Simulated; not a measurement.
System: ZrO2.

Input file:

```
crystal:
  lattice:
    - [0.0, 2.5450727058, 2.5450727058]
    - [2.5450727058, 0.0, 2.5450727058]
    - [2.5450727058, 2.5450727058, 0.0]
  atoms:
    - { symbol: Zr, position: [0.0, 0.0, 0.0] }
    - { symbol: O, position: [0.75, 0.75, 0.75] }
    - { symbol: O, position: [0.25, 0.25, 0.25] }
hamiltonian:
  xc: pbe
  pseudopotentials: { kind: paw }
kpoints:
  mp_grid: { grid: [9, 9, 9] }
  band_path:
    path:
      - [[0.0, 0.0, 0.0], [0.5, 0.0, 0.5], [0.5, 0.25, 0.75], [0.375, 0.375, 0.75], [0.0, 0.0, 0.0], [0.5, 0.5, 0.5], [0.625, 0.25, 0.625], [0.5, 0.25, 0.75], [0.5, 0.5, 0.5], [0.375, 0.375, 0.75]]
      - [[0.625, 0.25, 0.625], [0.5, 0.0, 0.5]]
    npoints: 14
scf:
  occupations: { method: fermi_dirac, width: 0.05 }
  n_extra_bands: 7
output:
  forces: true
  stress: true
  eigenvalues: true
  fatbands: true
  write_density: true
  write_potential: true
  elf: true
  volumetric_format: npy
```

Run with:

```sh
dft run input.yaml --threads 2 --pin off --max-ram 5632MiB --backend cpu --events-out ev --progress --plain --runs-dir out
```

Below, planes, directions and counts refer to the conventional cell (a = 5.09 Å, b = 5.09 Å, c = 5.09 Å, α = 90.00°, β = 90.00°, γ = 90.00°).

Space group Fm-3m; a structure from a database of computed crystals, not necessarily the ambient phase; computed pressure about 4 GPa in this cell.

Level of theory: Kohn-Sham DFT of a periodic cell, PBE, built-in PAW.

What will maps of the valence pseudo-density and electron localisation function show?

Zr–O (2.20 Å): ρ is about 0.53 e/Å³ halfway; the ELF peaks at about 0.85 in the valence shell of O, 0.6 Å from its nucleus, and drops to about 0.20 between the two atoms; no shared electron pair shows on this line.

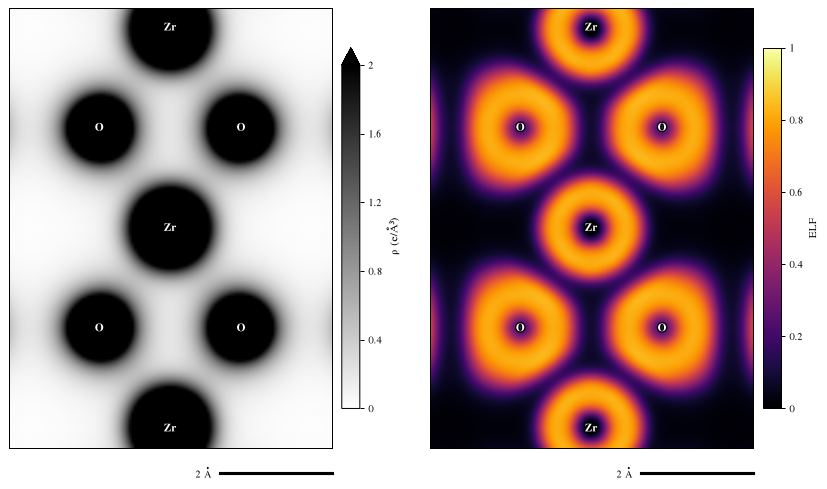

Computed valence pseudo-density and electron localisation function on the (101) plane of the conventional cell, in this order. 

The PBE band structure behind this (3 atoms in its input) took 1.9 s on 2 threads of Intel Xeon Platinum 8375C (Ice Lake), with a peak memory of 0.39 GiB. The host was shared with other jobs. The program was a development build.
